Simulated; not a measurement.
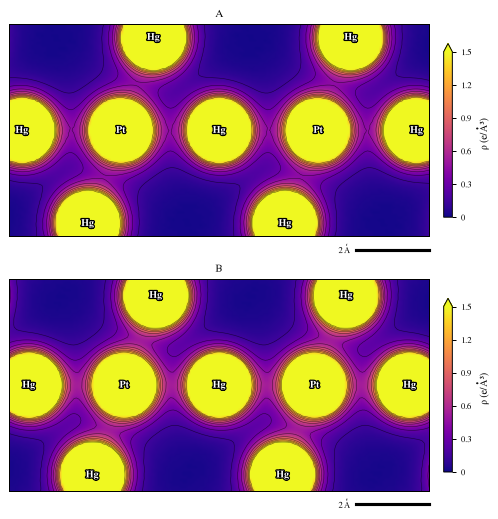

Hg₄Pt. The valence electron density of two cells that differ in size, on the (11̄0) plane of each (indices in the axes of the calculation cell), at one length scale and on one colour scale: A has 23.7 Å³ an atom and B 21.3.

Space group Im-3m.

The calculation used DFT PBEsol, scalar-relativistic, plane waves, PAW.

Core electrons are frozen (PAW), and the valence fields are smoothed inside the atomic spheres.

The larger cell:

```
CELL_PARAMETERS angstrom
-3.09300 3.09300 3.09300
3.09300 -3.09300 3.09300
3.09300 3.09300 -3.09300
ATOMIC_POSITIONS crystal
Hg 0.50000 0.50000 0.50000
Hg 0.50000 0.00000 0.00000
Hg 0.00000 0.00000 0.50000
Hg 0.00000 0.50000 0.00000
Pt 0.00000 0.00000 0.00000
```

The smaller cell: a = 5.169 Å, b = 5.169 Å, c = 5.169 Å, α = 109.47°, β = 109.47°, γ = 109.47°.

> What changes from the larger cell to the smaller?

From the larger cell to the smaller, Hg–Pt goes from 2.68 to 2.58 Å, and the density at its midpoint from 0.44 to 0.52 e/Å³; the pressure goes from 1.8 to 15 GPa.

Of two timed runs behind this (PBEsol single point; inputs of 5 atoms), the shorter took 15 s of wall time and the longer 16 s, on one thread of Arm Neoverse V1. Launch command: `dft run input.yaml --threads 1 --pin off --max-ram 2560MiB --backend cpu --events-out ev --progress --plain --runs-dir out`. The hosts were shared, and the program was a development build.
